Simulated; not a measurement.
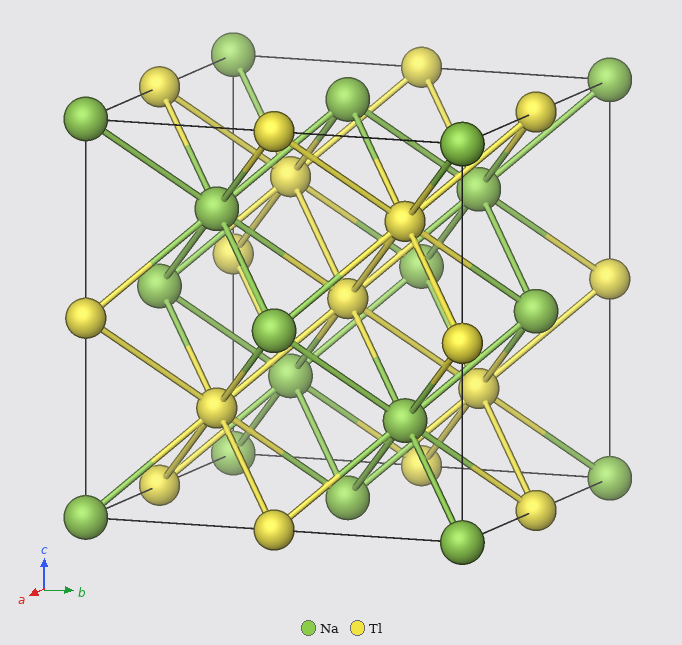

The crystal in a ball-and-stick representation, seen slightly off an axis. The lines enclose the conventional unit cell; boundary atoms appear with their images.

NaTl, space group Fd-3m (No. 227), a = 7.678 Å, b = 7.678 Å, c = 7.678 Å, α = 90.00°, β = 90.00°, γ = 90.00°. The cell started as a structure as deposited in the Crystallography Open Database. Earlier steps of the study may have refined or changed the cell and positions. It was the input of a calculation with the program.

This one geometry was computed with an electronic-structure code (DFT, plane waves, PAW) at four levels of theory: r2SCAN, PBE with spin-orbit coupling, PBE and PBEsol.

How does the band gap change with the level of theory?

Answer. All levels give a metal.

Collect the results in a table.

Answer.
| level | cutoff (eV) | k-mesh of the run's cell | gap (eV) | pressure (GPa) |
| --- | --- | --- | --- | --- |
| r2SCAN | 500 | 10×10×10 | metal | -1.5 |
| PBE with spin-orbit coupling | 420 | 10×10×10 | metal | -0.3 |
| PBE | 420 | 10×10×10 | metal | 0.0 |
| PBEsol | 420 | 10×10×10 | metal | -1.5 |

Gaps are taken on the k-mesh, the band path or extra points of each run.

Wall times with 4 atoms in the input: PBE single point, 40 s; PBEsol single point, 45 s; r2SCAN single point, 69 s; PBE single point with spin-orbit coupling, 79 s. They ran on one thread of Arm Neoverse V2. This isn't a like-for-like benchmark. The hosts were shared with other jobs. The program was a development build.
